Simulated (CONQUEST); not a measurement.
**Run report: MgS, geometry relaxation (part 4 of 4)**

Continued. System: MgS (8 atoms in the cell). Method: Kohn-Sham DFT of a periodic cell, WC, PseudoDojo NC PBEsol, no spin polarisation (CONQUEST 1.3); 4×3×3 k-mesh, methfessel-paxton of 0.2 eV. The structure derives from a Materials Project entry. It belongs to a series of runs on one base structure; here: atoms moved at random by about 0.05 A.

Geometry of the input (Å; fractional positions):
```
4.0346  0.0000  0.0000
0.0000  6.4323  0.0000
0.0000  0.0000  6.9882
S  0.0066  0.8723  0.3309
S  0.5066  0.8723  0.8309
S  0.4967  0.3715  0.1682
S  0.9967  0.3715  0.6682
Mg 0.0016  0.9975  0.6670
Mg 0.5016  0.9975  0.1670
Mg 0.4931  0.5009  0.8322
Mg 0.9931  0.5009  0.3322
```

**The program's output, continued**
```
      force: Forces on atoms (Ha/a0)
      force:  Atom   X              Y              Z
      force:     1  -0.0001603958   0.0002413823   0.0003111633
      force:     2  -0.0001603958   0.0002413823   0.0003111633
      force:     3   0.0001355941   0.0002246632  -0.0003837489
      force:     4   0.0001355941   0.0002246632  -0.0003837489
      force:     5   0.0009323644  -0.0001115236  -0.0001153958
      force:     6   0.0009323643  -0.0001115236  -0.0001153958
      force:     7  -0.0005426360  -0.0002501714  -0.0001520984
      force:     8  -0.0005426360  -0.0002501714  -0.0001520984

      force: Maximum force :        0.00093236(Ha/a0) on atom         5 in x direction
      force: Force Residual:        0.00064656 Ha/a0
      force: Total stress:          0.01118745    -0.09496896     0.08743393 GPa
      force: Average pressure:     -0.00121747 GPa

      get_E_and_F: Change in energy during last step of electronic optimisation:  0.15212E-07

      safemin_full: exit after    3 iterations with enthalpy     -281.5672334776 Ha

      Simulation cell dimensions:     7.7152 a0 x    12.2269 a0 x    13.2693 a0

      Atomic coordinates (a0)
         Atom         X         Y         Z  Species
            1    0.0920   10.6805    4.4876        1
            2    3.9496   10.6805   11.1222        1
            3    3.7650    4.5673    2.1499        1
            4    7.6226    4.5673    8.7845        1
            5    0.1128   12.1242    8.9471        2
            6    3.9704   12.1242    2.3124        2
            7    3.7440    6.0115   10.9583        2
            8    7.6016    6.0115    4.3237        2

    GeomOpt - Iter:   14 MaxF:   0.00093236 Ha/a0 H:    -281.56723348 Ha MaxS:   0.09496896 GPa/
    Force Residual:              0.00064656 Ha/a0
    Maximum force:               0.00093236 Ha/a0
    Force tolerance:             0.00100000 Ha/a0
    Maximum stress:              0.09496896 GPa
    Stress tolerance:            0.20000000 GPa
    Change in stress:           -0.00091946 GPa
    Enthalpy change:            -0.00000164 Ha
    Enthalpy tolerance:          0.00001000 Ha

    GeomOpt converged in   14 iterations
    full_cg_run: Maximum stress below threshold:            0.09496896 GPa
    full_cg_run: Maximum force below threshold:             0.00093236 Ha/a0

    BIBLIOGRAPHY: Please consider citing the following references in the conquest.bib file

    CONQUEST:         Bowler2002pt, Miyazaki2004, Nakata2020
    Basis:            Bowler2019
    DM:               Bowler:2006xr
    Pseudopotentials: Hamann2013, Bowler2019
    Cell optimisation:Pfrommer1997
    XC functional:    Wu2006

    Warnings written to file Conquest_warnings; please check
```

**File coords.dat**
```
    7.6243313655     0.0000000000     0.0000000000
    0.0000000000    12.1552743532     0.0000000000
    0.0000000000     0.0000000000    13.2057292983
8
  0.0504273277  10.6035928057   4.3691419498 1 T T T
  3.8625930104  10.6035928057  10.9720065989 1 T T T
  3.7872874895   4.5157208880   2.2212961081 1 T T T
  7.5994531723   4.5157208880   8.8241607572 1 T T T
  0.0122294275  12.1249712543   8.8086044081 2 T T T
  3.8243951103  12.1249712543   2.2057397590 2 T T T
  3.7597064708   6.0879813151  10.9901710796 2 T T T
  7.5718721535   6.0879813151   4.3873064304 2 T T T
```

**File coord_next.dat**
```
      7.71515940286356905      0.00000000000000000      0.00000000000000000
      0.00000000000000000     12.22686760986144172      0.00000000000000000
      0.00000000000000000      0.00000000000000000     13.26931891908531647
       8
      0.09201421877924044     10.68054145515844233      4.48758565557672817     1  T  T  T
      3.94959392021331368     10.68054145513141684     11.12224511512075864     1  T  T  T
      3.76501694600132053      4.56734988949885334      2.14987497740704780     1  T  T  T
      7.62259664742788168      4.56734988946860376      8.78453443692844083     1  T  T  T
      0.11277646951505865     12.12424495035572569      8.94710428019497428     2  T  T  T
      3.97035617094835924     12.12424495035797811      2.31244482062365364     2  T  T  T
      3.74400627742596859      6.01149414158868289     10.95833749848871719     2  T  T  T
      7.60158597885690046      6.01149414160816509      4.32367803894010905     2  T  T  T
```

**Trajectory as extended XYZ (Å, eV, eV/Å), 15 frames, from step=0 to step=14**
```
8
Lattice="4.0346 0.0000 0.0000 0.0000 6.4323 0.0000 0.0000 0.0000 6.9882" Properties=species:S:1:pos:R:3:forces:R:3 step=0 energy=-7661.48812
S     0.0267    5.6112    2.3121   -0.1435   0.3656   0.1225
S     2.0440    5.6112    5.8061   -0.1435   0.3656   0.1225
S     2.0041    2.3896    1.1755   -0.0636   0.4214  -0.1086
S     4.0215    2.3896    4.6695   -0.0636   0.4214  -0.1086
Mg    0.0065    6.4163    4.6613    0.7490  -1.2306   0.0885
Mg    2.0238    6.4163    1.1672    0.7490  -1.2306   0.0885
Mg    1.9896    3.2216    5.8157   -1.7534  -0.3078  -0.3532
Mg    4.0069    3.2216    2.3217   -1.7534  -0.3078  -0.3532
8
Lattice="4.0368 0.0000 0.0000 0.0000 6.4599 0.0000 0.0000 0.0000 6.9799" Properties=species:S:1:pos:R:3:forces:R:3 step=1 energy=-7661.63813
S     0.0236    5.6556    2.3173   -0.0409  -0.0922   0.0960
S     2.0420    5.6556    5.8072   -0.0409  -0.0922   0.0960
S     2.0038    2.4233    1.1670   -0.3023  -0.0254  -0.2042
S     4.0223    2.4233    4.6569   -0.3023  -0.0254  -0.2042
Mg    0.0228    6.3755    4.6615    1.4306   1.3057   0.3153
Mg    2.0412    6.3755    1.1716    1.4306   1.3057   0.3153
Mg    1.9525    3.2184    5.7858    0.5513  -0.5176  -0.3152
Mg    3.9709    3.2184    2.2959    0.5513  -0.5176  -0.3152
8
Lattice="4.0451 0.0000 0.0000 0.0000 6.4768 0.0000 0.0000 0.0000 6.9776" Properties=species:S:1:pos:R:3:forces:R:3 step=2 energy=-7661.72736
S     0.0213    5.6785    2.3248    0.1541  -0.1955   0.1158
S     2.0439    5.6785    5.8136    0.1541  -0.1955   0.1158
S     2.0031    2.4418    1.1545   -0.3817  -0.1864  -0.2691
S     4.0257    2.4418    4.6432   -0.3817  -0.1864  -0.2691
Mg    0.0512    6.3992    4.6759    0.3779   0.6589   0.3112
Mg    2.0738    6.3992    1.1871    0.3779   0.6589   0.3112
Mg    1.9427    3.1994    5.7585    1.1761  -0.1481   0.2800
Mg    3.9653    3.1994    2.2697    1.1761  -0.1481   0.2800
8
Lattice="4.0583 0.0000 0.0000 0.0000 6.4819 0.0000 0.0000 0.0000 6.9811" Properties=species:S:1:pos:R:3:forces:R:3 step=3 energy=-7661.78520
S     0.0224    5.6801    2.3349    0.2723  -0.1356   0.1599
S     2.0516    5.6801    5.8255    0.2723  -0.1356   0.1599
S     2.0019    2.4431    1.1378   -0.2364  -0.1868  -0.1229
S     4.0311    2.4431    4.6284   -0.2364  -0.1868  -0.1229
Mg    0.0708    6.4313    4.6991   -0.7404   0.0875   0.0250
Mg    2.1000    6.4313    1.2085   -0.7404   0.0875   0.0250
Mg    1.9585    3.1829    5.7602    0.6888   0.2383   0.2005
Mg    3.9877    3.1829    2.2697    0.6888   0.2383   0.2005
8
Lattice="4.0708 0.0000 0.0000 0.0000 6.4814 0.0000 0.0000 0.0000 6.9873" Properties=species:S:1:pos:R:3:forces:R:3 step=4 energy=-7661.81109
S     0.0267    5.6735    2.3476    0.2163  -0.0401   0.1248
S     2.0621    5.6735    5.8413    0.2163  -0.0401   0.1248
S     2.0013    2.4361    1.1261   -0.0786  -0.0941   0.0412
S     4.0367    2.4361    4.6197   -0.0786  -0.0941   0.0412
Mg    0.0695    6.4461    4.7136   -0.6240  -0.1874  -0.1641
Mg    2.1049    6.4461    1.2200   -0.6240  -0.1874  -0.1641
Mg    1.9784    3.1826    5.7731   -0.0892   0.2379  -0.1217
Mg    4.0138    3.1826    2.2794   -0.0892   0.2379  -0.1217
8
Lattice="4.0802 0.0000 0.0000 0.0000 6.4799 0.0000 0.0000 0.0000 6.9944" Properties=species:S:1:pos:R:3:forces:R:3 step=5 energy=-7661.82450
S     0.0321    5.6675    2.3609    0.1032   0.0240   0.0263
S     2.0723    5.6675    5.8581    0.1032   0.0240   0.0263
S     2.0012    2.4284    1.1223   -0.0099   0.0021   0.0804
S     4.0413    2.4284    4.6195   -0.0099   0.0021   0.0804
Mg    0.0598    6.4456    4.7168   -0.0458  -0.2223  -0.0366
Mg    2.1000    6.4456    1.2196   -0.0458  -0.2223  -0.0366
Mg    1.9889    3.1905    5.7778   -0.4136   0.0457  -0.1350
Mg    4.0291    3.1905    2.2806   -0.4136   0.0457  -0.1350
8
Lattice="4.0842 0.0000 0.0000 0.0000 6.4794 0.0000 0.0000 0.0000 7.0000" Properties=species:S:1:pos:R:3:forces:R:3 step=6 energy=-7661.82974
S     0.0359    5.6660    2.3684    0.0497   0.0211  -0.0243
S     2.0780    5.6660    5.8684    0.0497   0.0211  -0.0243
S     2.0010    2.4254    1.1244   -0.0164   0.0286   0.0373
S     4.0431    2.4254    4.6244   -0.0164   0.0286   0.0373
Mg    0.0551    6.4377    4.7184    0.2210  -0.1271   0.0599
Mg    2.0972    6.4377    1.2184    0.2210  -0.1271   0.0599
Mg    1.9876    3.1956    5.7763   -0.2744  -0.0804   0.0525
Mg    4.0297    3.1956    2.2763   -0.2744  -0.0804   0.0525
8
Lattice="4.0855 0.0000 0.0000 0.0000 6.4796 0.0000 0.0000 0.0000 7.0042" Properties=species:S:1:pos:R:3:forces:R:3 step=7 energy=-7661.83208
S     0.0383    5.6662    2.3717    0.0355  -0.0030  -0.0272
S     2.0811    5.6662    5.8738    0.0355  -0.0030  -0.0272
S     2.0005    2.4249    1.1271   -0.0358   0.0188   0.0168
S     4.0432    2.4249    4.6292   -0.0358   0.0188   0.0168
Mg    0.0556    6.4302    4.7224    0.2025  -0.0070   0.0302
Mg    2.0983    6.4302    1.2203    0.2025  -0.0070   0.0302
Mg    1.9832    3.1956    5.7788   -0.0239  -0.1078   0.0981
Mg    4.0259    3.1956    2.2767   -0.0239  -0.1078   0.0981
8
Lattice="4.0857 0.0000 0.0000 0.0000 6.4795 0.0000 0.0000 0.0000 7.0069" Properties=species:S:1:pos:R:3:forces:R:3 step=8 energy=-7661.83306
S     0.0397    5.6661    2.3726    0.0386  -0.0181  -0.0152
S     2.0826    5.6661    5.8761    0.0386  -0.0181  -0.0152
S     1.9996    2.4252    1.1288   -0.0429   0.0007   0.0201
S     4.0425    2.4252    4.6323   -0.0429   0.0007   0.0201
Mg    0.0578    6.4267    4.7257    0.0933   0.0398  -0.0141
Mg    2.1007    6.4267    1.2222    0.0933   0.0398  -0.0141
Mg    1.9809    3.1928    5.7836    0.0968  -0.0774   0.0336
Mg    4.0237    3.1928    2.2801    0.0968  -0.0774   0.0336
8
Lattice="4.0855 0.0000 0.0000 0.0000 6.4788 0.0000 0.0000 0.0000 7.0092" Properties=species:S:1:pos:R:3:forces:R:3 step=9 energy=-7661.83355
S     0.0408    5.6650    2.3729    0.0434  -0.0213  -0.0064
S     2.0835    5.6650    5.8774    0.0434  -0.0213  -0.0064
S     1.9987    2.4251    1.1304   -0.0374  -0.0121   0.0222
S     4.0414    2.4251    4.6350   -0.0374  -0.0121   0.0222
Mg    0.0599    6.4256    4.7274   -0.0062   0.0329  -0.0250
Mg    2.1026    6.4256    1.2228   -0.0062   0.0329  -0.0250
Mg    1.9807    3.1892    5.7877    0.0968  -0.0285  -0.0214
Mg    4.0234    3.1892    2.2831    0.0968  -0.0285  -0.0214
8
Lattice="4.0850 0.0000 0.0000 0.0000 6.4775 0.0000 0.0000 0.0000 7.0117" Properties=species:S:1:pos:R:3:forces:R:3 step=10 energy=-7661.83392
S     0.0420    5.6629    2.3732    0.0434  -0.0160  -0.0051
S     2.0845    5.6629    5.8790    0.0434  -0.0160  -0.0051
S     1.9974    2.4243    1.1325   -0.0231  -0.0203   0.0124
S     4.0399    2.4243    4.6384   -0.0231  -0.0203   0.0124
Mg    0.0611    6.4251    4.7283   -0.0635   0.0028  -0.0050
Mg    2.1036    6.4251    1.2224   -0.0635   0.0028  -0.0050
Mg    1.9817    3.1854    5.7904    0.0284   0.0202  -0.0282
Mg    4.0242    3.1854    2.2845    0.0284   0.0202  -0.0282
8
Lattice="4.0843 0.0000 0.0000 0.0000 6.4752 0.0000 0.0000 0.0000 7.0151" Properties=species:S:1:pos:R:3:forces:R:3 step=11 energy=-7661.83427
S     0.0439    5.6592    2.3735    0.0300  -0.0030  -0.0021
S     2.0861    5.6592    5.8811    0.0300  -0.0030  -0.0021
S     1.9957    2.4221    1.1352   -0.0047  -0.0126  -0.0108
S     4.0379    2.4221    4.6428   -0.0047  -0.0126  -0.0108
Mg    0.0609    6.4235    4.7296   -0.0405  -0.0292   0.0181
Mg    2.1030    6.4235    1.2220   -0.0405  -0.0292   0.0181
Mg    1.9830    3.1826    5.7921   -0.0621   0.0379   0.0183
Mg    4.0251    3.1826    2.2845   -0.0621   0.0379   0.0183
8
Lattice="4.0835 0.0000 0.0000 0.0000 6.4724 0.0000 0.0000 0.0000 7.0188" Properties=species:S:1:pos:R:3:forces:R:3 step=12 energy=-7661.83453
S     0.0462    5.6551    2.3739    0.0097   0.0075   0.0075
S     2.0880    5.6551    5.8833    0.0097   0.0075   0.0075
S     1.9940    2.4193    1.1372    0.0058   0.0008  -0.0243
S     4.0358    2.4193    4.6466    0.0058   0.0008  -0.0243
Mg    0.0599    6.4202    4.7321    0.0212  -0.0341   0.0120
Mg    2.1017    6.4202    1.2227    0.0212  -0.0341   0.0120
Mg    1.9830    3.1814    5.7950   -0.0903   0.0193   0.0308
Mg    4.0248    3.1814    2.2856   -0.0903   0.0193   0.0308
8
Lattice="4.0829 0.0000 0.0000 0.0000 6.4706 0.0000 0.0000 0.0000 7.0212" Properties=species:S:1:pos:R:3:forces:R:3 step=13 energy=-7661.83470
S     0.0481    5.6524    2.3744   -0.0053   0.0129   0.0151
S     2.0895    5.6524    5.8850   -0.0053   0.0129   0.0151
S     1.9927    2.4174    1.1379    0.0086   0.0106  -0.0234
S     4.0342    2.4174    4.6485    0.0086   0.0106  -0.0234
Mg    0.0595    6.4170    4.7341    0.0546  -0.0169  -0.0037
Mg    2.1010    6.4170    1.2235    0.0546  -0.0169  -0.0037
Mg    1.9820    3.1812    5.7980   -0.0585  -0.0061   0.0060
Mg    4.0234    3.1812    2.2874   -0.0585  -0.0061   0.0060
8
Lattice="4.0827 0.0000 0.0000 0.0000 6.4702 0.0000 0.0000 0.0000 7.0218" Properties=species:S:1:pos:R:3:forces:R:3 step=14 energy=-7661.83474
S     0.0487    5.6519    2.3747   -0.0082   0.0124   0.0160
S     2.0900    5.6519    5.8856   -0.0082   0.0124   0.0160
S     1.9924    2.4169    1.1377    0.0070   0.0116  -0.0197
S     4.0337    2.4169    4.6486    0.0070   0.0116  -0.0197
Mg    0.0597    6.4159    4.7346    0.0479  -0.0057  -0.0059
Mg    2.1010    6.4159    1.2237    0.0479  -0.0057  -0.0059
Mg    1.9812    3.1811    5.7989   -0.0279  -0.0129  -0.0078
Mg    4.0226    3.1811    2.2880   -0.0279  -0.0129  -0.0078
```

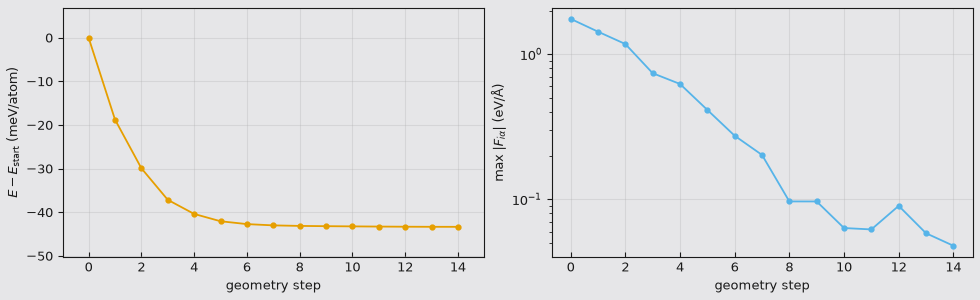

Figure 1. Progress of the relaxation, step by step (steps are counted from 0).

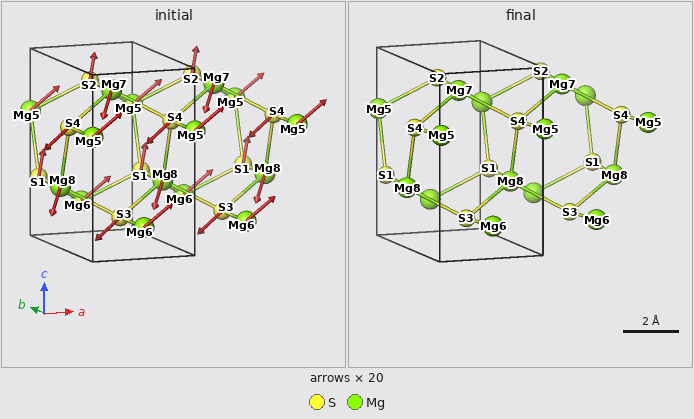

Figure 2. Before (left) and after (right) the relaxation, at one scale (ball-and-stick view of the cell of the calculation, repeated 2 × 1 × 1, seen slightly off an axis). The red arrows give the displacements (without the part carried along by the change of the cell), magnified 20 times. The largest moves relative to the cell, 0.072 Å, are those of Mg5 and Mg6. Largest moves by element: Mg 0.072 Å, S 0.068 Å. Cell: a 4.035 → 4.083 Å (+1.2 %), b 6.432 → 6.470 Å (+0.6 %), c 6.988 → 7.022 Å (+0.5 %). Volume +2.3 %. Distances before and after: S1–Mg8 2.390 → 2.475 Å, S3–Mg6 2.406 → 2.475 Å, S1–Mg6 2.439 → 2.474 Å, S3–Mg7 2.491 → 2.481 Å. Among the angles that change: Mg5–S4–Mg7 109.5° → 105.0°, S1–Mg8–S4 109.7° → 105.9°, S2–Mg6–S3 109.1° → 105.9°. The space group (tolerance 0.01 Å) goes from P1 (No. 1) to P2_1 (No. 4). After 14 geometry steps the energy has fallen by 43.3 meV per atom. The largest force component goes from 1.8 to 0.048 eV/Å. (Atoms are counted from 1 in the order of the input.)

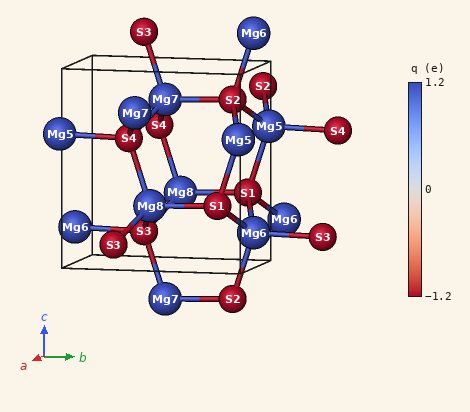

Figure 3. Mulliken charges, as the colour of each atom (ball-and-stick view of the cell of the calculation, seen slightly off an axis; bonded neighbours outside the cell are drawn too; atoms are numbered from 1 in the order of the input). By element: S −1.18 and Mg +1.18 e.

**Summary**

```csv
quantity,value
outcome,converged
space group (tolerance 0.01 Å),P1 (1) → P2₁ (4)
electrons treated,64
free energy,−7661.8245 eV
Fermi energy,−4.858 eV
gap on the k-point mesh,2.30 eV
pressure,0.00 GPa
final volume,185.49 Å³
largest force (length of the vector) at the end,0.049 eV/Å
final cell,"a = 4.083 Å, b = 6.470 Å, c = 7.022 Å, α = 90.00°, β = 90.00°, γ = 90.00°"
wall time,4.1 min
peak memory,0.34 GiB
```

**Remarks**

Further notes kept with the run: read_and_write: Functional in input file differs to pseudopotential but proceeding: 104 -116133. Points of doubt noted for this run: potential of other functional; small atomic basis.

Hardware used: one thread of Intel Xeon 6975P-C (Granite Rapids). The host was shared with other jobs.
